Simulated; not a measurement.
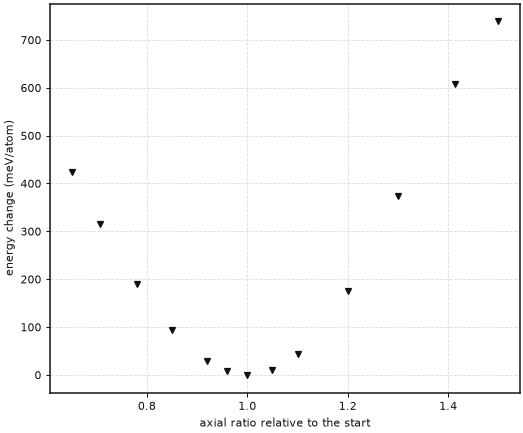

The figure shows the energy change against relative axial ratio.

Computed with an electronic-structure code: deformation of a crystal at fixed volume, lengths along the axis scaled against those across it, fractional coordinates fixed, by plane-wave density functional theory with PAW datasets, free energies less that of the undisturbed cell, pressure positive in compression; scalar-relativistic. Level: r2SCAN, no spin polarisation.

Q: For which of these solids was it computed?
A. Si, Fd-3m (No. 227), 20.0 Å³/atom, path tetragonal
B. SiC, F-43m (No. 216), 10.3 Å³/atom, path trigonal
C. Al₂O₃, R3m (No. 160), 9.0 Å³/atom, path axial

A: A, Si: energy change from 0 meV/atom to 739 meV/atom. The others give: Al₂O₃, energy change from 0 meV/atom to 542 meV/atom; SiC, energy change from 0 meV/atom to 8222 meV/atom.

For Al₂O₃, limits of the calculation: reference crystal is not relaxed; the atomic fractions, and in a volume scan the shape, are frozen while scaling, which makes layered, chain and framework solids too stiff.

For Si, limits of the calculation: gap closes along the scan on a mesh chosen for the insulator; reference crystal is not relaxed.

For SiC, limits of the calculation: atoms far too close at some points of the scan; gap closes along the scan on a mesh chosen for the insulator; reference crystal is not relaxed.

Timing: 33 of the runs behind this (r2SCAN single point; inputs of 2 to 5 atoms) needed 1.6 to 39 s of wall time each (median 6.5 s), on one thread of various AMD EPYC and Intel Xeon processors. Launch command: `dft run input.yaml --threads 1 --pin off --max-ram 2560MiB --backend cpu --events-out ev --progress --plain --runs-dir out`. The hosts were shared, and the program was a development build.
